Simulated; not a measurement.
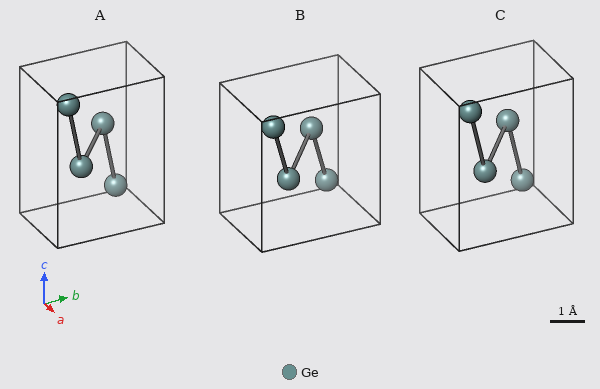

3 geometries from one relaxation of a crystal of Ge (a generated structure, set up in Cmce) (coarse preliminary run), in shuffled order. The picture is a ball-and-stick view of the cell of the calculation, seen slightly off an axis.

Case: Ga → Ge on all its sites, cell and atoms relaxed.

Computed with an electronic-structure code, DFT PBE, scalar-relativistic, plane waves, PAW. (plane-wave cutoff 420 eV; k-point mesh 6 × 6 × 4; occupations gaussian; smearing width 0.1 eV; no spin polarisation; cell and atoms relaxed; force threshold 0.05 eV/Å; at most 60 steps)

Put them in the order of the run, from the start to the converged end.

A, C, B. They are steps 0, 3, 9, at +0.515 eV per cell of the calculation, +0.131 eV per cell of the calculation relative to the last. The energy falls by 0.515 eV per cell of the calculation in 7 accepted moves (9 points after the start). The largest force component goes from 0.28 to 0.032 eV/Å. The pressure goes from 9.70 to 0.25 GPa. The line search rejected the trial step at point 6 of the run, counted from 0. At 1 point the geometry stayed and the basis and grid were re-selected for the new cell (energy shift of 14.9 meV per cell of the calculation at most each time). The largest moves relative to the cell, 0.15 Å, are those of Ge atoms. The drawn cell changes as follows: a = b 4.446 → 4.928 Å (+10.8 %), c 4.539 → 4.042 Å (−10.9 %), γ 118.9° → 118.7°; the volume changes by +9.5 %. Near-neighbour distances that change, for instance: Ge–Ge 2.781 → 3.165 Å, Ge–Ge 2.508 → 2.728 Å, Ge–Ge 2.685 → 2.629 Å, Ge–Ge 2.725 → 2.732 Å. Among the angles between lasting bonds that change: Ge–Ge–Ge 112.2° → 133.5°, Ge–Ge–Ge 115.4° → 100.5°, Ge–Ge–Ge 61.9° → 72.3°. The space group stays Cmce (No. 64).

Cost: the PBE cell relaxation behind this (4 atoms in its input) took 29 s on one thread of Intel Xeon 6975P-C (Granite Rapids), with a peak memory of 0.46 GiB. Launch command: `dft run input.yaml --threads 1 --pin off --max-ram 2560MiB --backend cpu --events-out ev --progress --plain --runs-dir out`. The host was shared, so the time is rough. The program was a development build.
